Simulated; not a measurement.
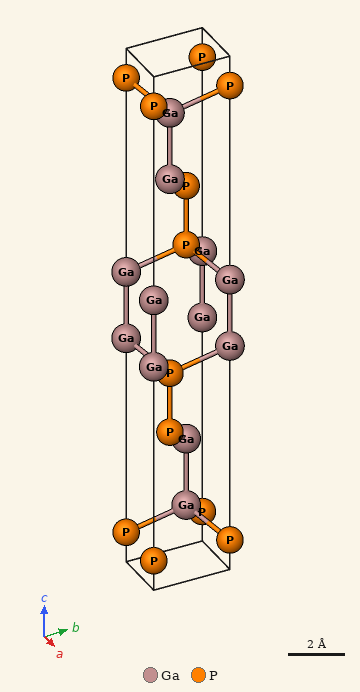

Reference structure: a symmetric starting cell of GaP. Style: ball-and-stick. Shown: the conventional cell (3 times the calculation's cell), slightly off an axis. Lengths and directions refer to the drawn axes.

Computed with an electronic-structure code, DFT PBE, scalar-relativistic, plane waves, PAW. Set-up: plane-wave cutoff 420 eV; k-point mesh 9 × 9 × 9; occupations gaussian; smearing width 0.02 eV; no spin polarisation.

The variant: The cell is strained by −5.3 % along c and +3.8 % across it (volume +2.0 %) and atoms are displaced by up to 0.07 Å (root mean square over those that move 0.06 Å) relative to the cell. No relaxation follows. The starting cell wasn't computed here and needn't be at equilibrium, so the pressure needn't be due to the change alone.

### What does the calculation give for the changed structure?

Some distances before and after: Ga–Ga 2.494 → 2.428 Å, P–P 2.214 → 2.245 Å, Ga–P 2.403 → 2.434 Å. The space group stays R-3m (No. 166). The pressure is −1.0 GPa (not all of it need come from the change, since the unchanged cell can be under pressure at this level too). The principal stresses (compression positive) are 5.3 GPa along c and −4.1 GPa across it. The largest forces, 0.58 eV/Å, act on 2 P atoms of the calculation's cell. The forces point straight back along the displacements (cosine −1.00).

Drawn alike, the variant:

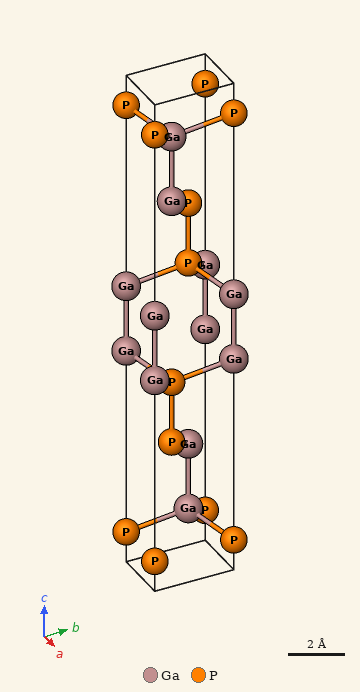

Timing: the PBE single point behind this (4 atoms in its input) took 12 s of wall time on one thread (processor not recorded). The command was `dft run input.yaml --threads 1 --pin off --max-ram 1331MiB --backend cpu --events-out ev --progress --plain --runs-dir out`. The program was a development build.
